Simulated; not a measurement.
**WN2: density, localisation and related maps**

```xyz
6
Lattice="2.9310 0.0000 0.0000 -1.4655 2.5383 0.0000 0.0000 0.0000 7.7861" Properties=species:S:1:pos:R:3 pbc="T T T"
W     0.0000    1.6922    5.8396
W     1.4655    0.8461    1.9465
N     0.0000    0.0000    7.0826
N     0.0000    0.0000    0.7035
N     0.0000    0.0000    3.1896
N     0.0000    0.0000    4.5965
```

Space group P6₃/mmc; a structure from a database of computed crystals, not necessarily the ambient phase.

Level of theory: DFT PBE, spin-orbit coupling, plane waves, PAW.

Core electrons are frozen (PAW), and the valence fields are smoothed inside the atomic spheres.

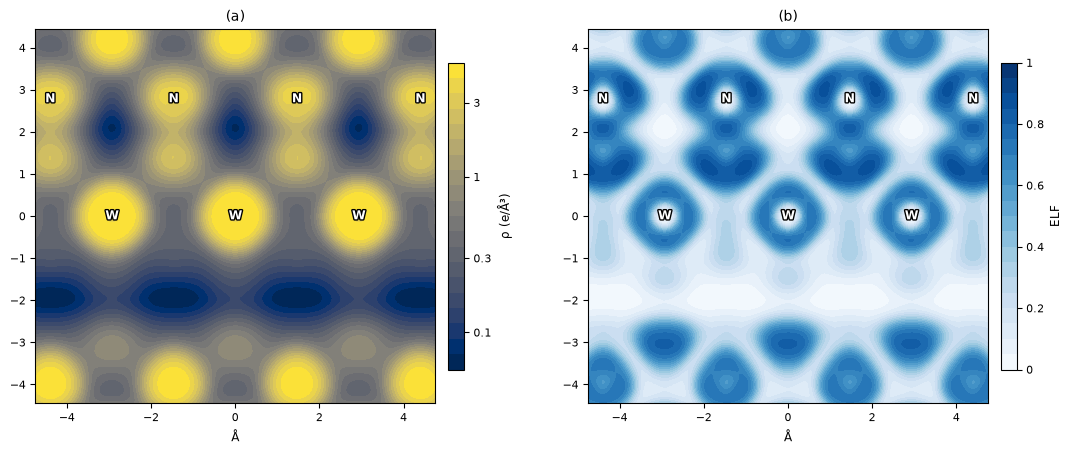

Figure 1. (a) valence electron density; (b) electron localisation function on the (011) plane of the conventional cell.

> What do the fields say about this system?

Atoms in the plane: W and N.
Atoms just off the plane (W, 0.4 Å away and N, 0.4 Å away) can leave unmarked features too.
W–W (2.93 Å): the density is about 0.32 e/Å³ at the midpoint; the ELF is about 0.30 at the midpoint; no localised pair shows between them.
Between the atoms the lowest density in this plane is 0.06 e/Å³.
The features right at W lie inside the PAW spheres, where the map follows smoothed inner orbitals and isn't to be read closely.

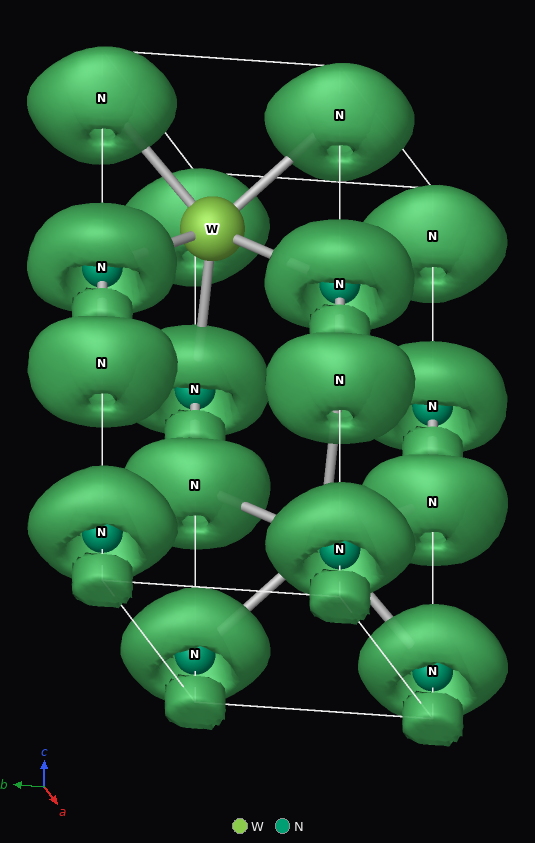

Figure 2. Isosurface of the electron localisation function at 0.7 (green), seen at an oblique angle. Only the valence region is drawn (cores and ρ < 0.01 e/Å³ removed). Sticks mark near contacts.

> Where are the electrons localised?

The surface consists of two regions between bonded N–N atoms (shared pairs) and four regions wrapped around N (the valence shell of each), counted in one cell of 6 atoms. Regions shared between cells count once. Along the contacts the grid gives the following. N–N (1.41 Å): the ELF peaks at about 0.85 between the atoms; a shared electron pair. W–N (2.10 Å): the ELF peaks at about 0.85 in the valence shell of N, 0.7 Å from its nucleus, and is about 0.25 at the midpoint.

> Does the calculation make it a metal, or give it a gap?

It is gapped, with a Kohn–Sham gap of 1.1 eV on the k-point mesh, an upper bound to the gap of this method.

Cost: the PBE single point with spin-orbit coupling behind this (6 atoms in its input) took 1.8 min (wall time) on one thread of Intel Xeon at 2.7 GHz, with a peak memory of 0.71 GiB. Command: `dft run input.yaml --threads 1 --pin off --max-ram 2560MiB --backend cpu --events-out ev --progress --plain --runs-dir out`. The host was shared with other jobs. The program was a development build.
